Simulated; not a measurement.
The structure in question:

```
Sn O
1.0
     3.63617    0.00000    0.00000
     0.00000    4.07012    0.00000
     0.00000    0.00000    5.13379
Sn O
2 2
Direct
  0.00000 0.50000 0.22630
  0.50000 0.00000 0.77370
  0.50000 0.50000 0.97918
  0.00000 0.00000 0.02082
```

### Interpret the file: composition, symmetry and coordination.

Its composition is SnO. It belongs to space group Pmmn (No. 59) and has a primitive orthorhombic lattice. Counting shared atoms by their share gives 2 Sn, 2 O, or 4 atoms. Sn is linked to four O at 2.22 to 2.29 Å. The O atoms are each bonded to four Sn in a distorted tetrahedral arrangement at 2.22 to 2.29 Å. The bonds build SnO layers parallel to (001).

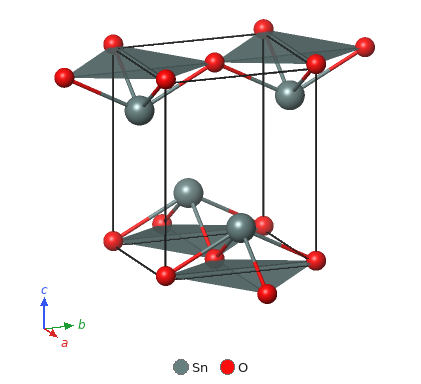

Shown here is a polyhedral view of the crystal, taken slightly off an axis. The conventional unit cell is drawn as a box. Some atoms of the next cells are drawn as well.

The initial geometry was a structure listed in the Materials Project. It was relaxed with the program, DFT PBE, scalar-relativistic, plane waves, PAW under a constraint or pressure on the cell, so some stress remains.

Cost: the PBE cell relaxation behind this (4 atoms in its input) took 1.8 min (wall time) on one thread of Intel Xeon 6975P-C (Granite Rapids), with a peak memory of 0.57 GiB. The command was `dft run input.yaml --threads 1 --pin off --max-ram 2560MiB --backend cpu --events-out ev --progress --plain --runs-dir out`. The host was shared, and the program was a development build.
